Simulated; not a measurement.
This input was run:

```
crystal:
  lattice:
    - [4.0492017719, 0.0, 0.0]
    - [-2.024600886, 3.5067115995, 0.0]
    - [0.0, 0.0, 6.672978234]
  atoms:
    - { symbol: Ga, position: [0.3333333333, 0.6666666667, 0.9999088539] }
    - { symbol: Ga, position: [0.6666666667, 0.3333333333, 0.4999088539] }
    - { symbol: As, position: [0.3333333333, 0.6666666667, 0.3740911461] }
    - { symbol: As, position: [0.6666666667, 0.3333333333, 0.8740911461] }
basis:
  ecutwfc: 420
kpoints:
  mp_grid: { grid: [12, 12, 6] }
  band_path:
    path:
      - [[0.0, 0.0, 0.0], [0.5, 0.0, 0.0], [0.33333333, 0.33333333, 0.0], [0.0, 0.0, 0.0], [0.0, 0.0, 0.5], [0.5, 0.0, 0.5], [0.33333333, 0.33333333, 0.5], [0.0, 0.0, 0.5]]
      - [[0.5, 0.0, 0.5], [0.5, 0.0, 0.0]]
      - [[0.33333333, 0.33333333, 0.5], [0.33333333, 0.33333333, 0.0]]
    npoints: 14
hamiltonian:
  xc: pbesol
scf:
  occupations: { method: gaussian, width: 0.02 }
  n_extra_bands: 10
output:
  forces: true
  stress: true
  eigenvalues: true
  populations: true
  dos: { projected: true, de: 0.02, nscf_kmesh: { grid: [18, 18, 9] } }
  bader: true
  write_density: true
  write_potential: true
  elf: true
  volumetric_format: npy
```

Launched with:
```bash
dft run input.yaml --threads 1 --pin off --max-ram 2560MiB --backend cpu --events-out ev --progress --plain --runs-dir out
```

What does the calculation give for the electronic structure? The path is Γ–M–K–Γ–A–L–H–A|L–M|H–K.

The bands leave a gap. The gap along this path is 0.11 eV and direct: both edges lie at Γ. Two bands meet at the valence-band top at Γ: it is doubly degenerate (spin aside). The next level lies only 0.18 eV lower. The top valence band spans 2.8 eV and the lowest conduction band 2.9 eV. The direct gaps are 0.11 eV at Γ, 1.92 eV at A and 4.92 eV at K.

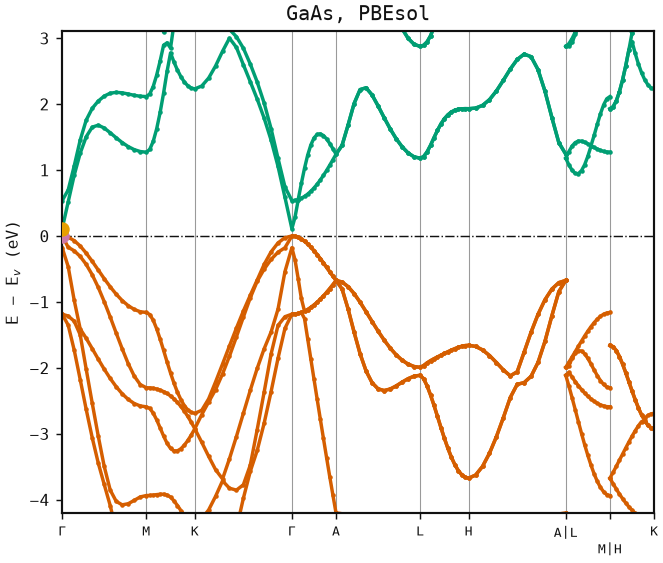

Band structure. Energies are counted from the top of the valence band.

Time and hardware: the PBEsol single point behind this (4 atoms in its input) took 2.2 min (wall time) on one thread of Intel Xeon Platinum 8259CL (Skylake/Cascade Lake), with a peak memory of 0.7 GiB. The host was shared, so the time is rough. The program was a development build.
